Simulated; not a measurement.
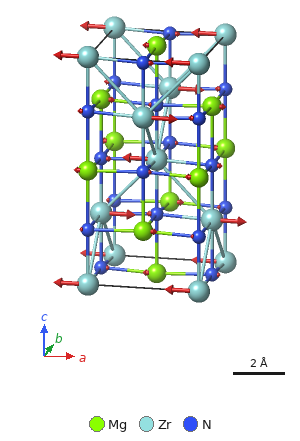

The lowest optical mode of solid MgZrN2, space group I4₁/amd (No. 141), at the zone centre. The red arrows are the displacements of the atoms (eigenvector over the root of the mass), of arbitrary overall length and sign. The picture is a ball-and-stick view of the conventional cell (2 times the calculation's cell), seen slightly off an axis. Lengths and directions refer to the drawn axes.

Theory: DFT PBE, scalar-relativistic, plane waves, PAW. Settings: plane-wave cutoff 420 eV; k-point mesh 8 × 8 × 8; occupations gaussian; smearing width 0.05 eV; no spin polarisation.

Frequencies are those without the non-analytic (LO–TO) term.

**Is this crystal at a minimum with respect to the drawn distortion?**

Yes: this softest mode has a real frequency, and so have all others here. That speaks for this wave vector alone: the rest of the zone isn't judged here. This is the E_g mode (doubly degenerate; one member of the set is drawn) at 164 cm⁻¹, the lowest optical level, Raman-active by symmetry. All motion is along a; atoms of one kind move against one another, with no net shift of any sublattice; the kinetic energy is shared as Zr 97 %, Mg 2 %, N 1 %.

The PBE phonon run behind this took 3.6 min (wall time) on 2 threads of Intel Xeon Platinum 8175M (Skylake/Cascade Lake), with a peak memory of 0.88 GiB. Launch command: `dft run input.yaml --threads 2 --pin off --max-ram 5120MiB --backend cpu --events-out ev --progress --plain --runs-dir out`. The host was shared, and the program was a development build.
